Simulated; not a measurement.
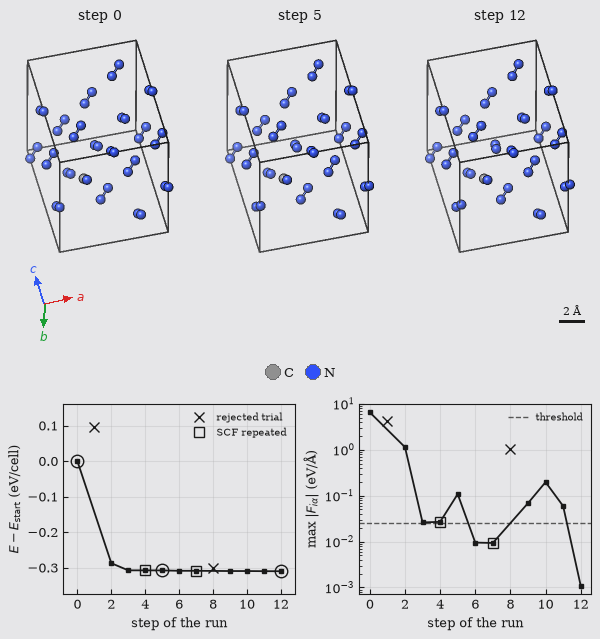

Frames of a relaxation of a defect cell of composition CN$_{31}$, marked on the history of the run. A ball-and-stick model of the cell of the calculation (origin shifted), seen from a free direction.

Case: C on a N site (f), charge +0, atoms relaxed at the host's cell.

Computed with DFT PBE+D3(BJ), scalar-relativistic, plane waves, PAW. Set-up: plane-wave cutoff 420 eV; k-point mesh 2 × 2 × 2; occupations gaussian; smearing width 0.01 eV; mesh shifted by (0.5, 0.5, 0.5); collinear spin; atoms relaxed in a fixed cell; force threshold 0.025 eV/Å; at most 45 steps.

> Describe the path.

The largest moves, 0.25 Å, are those of N atoms. By element the largest moves are N 0.25 Å, C 0.11 Å. The cell stays as it was. Among the contacts that change: C–N 1.102 → 1.172 Å. After 8 accepted moves (12 points after the start) the energy has fallen by 0.310 eV per cell of the calculation. Largest force component: 6.5 eV/Å at the start, 0.0011 eV/Å at the end. The line search rejected the trial steps at points 1, 8 of the run, counted from 0. 2 steps only repeated the SCF at the same geometry. The forces were under the threshold at step 6 (counted from 0), but the run went on from there. From step 0 to 5: N atoms move most (0.13 Å), energy −0.307 eV per cell of the calculation. From step 5 to 12: N atoms move most (0.12 Å), energy −2.3 meV per cell of the calculation.

Cost: the PBE+D3(BJ) relaxation behind this (32 atoms in its input) took 7 min on 4 threads (processor not recorded). Launch command: `dft run input.yaml --threads 4 --pin off --max-ram 6144MiB --backend cpu --events-out ev --progress --plain --runs-dir out`. The program was a development build.
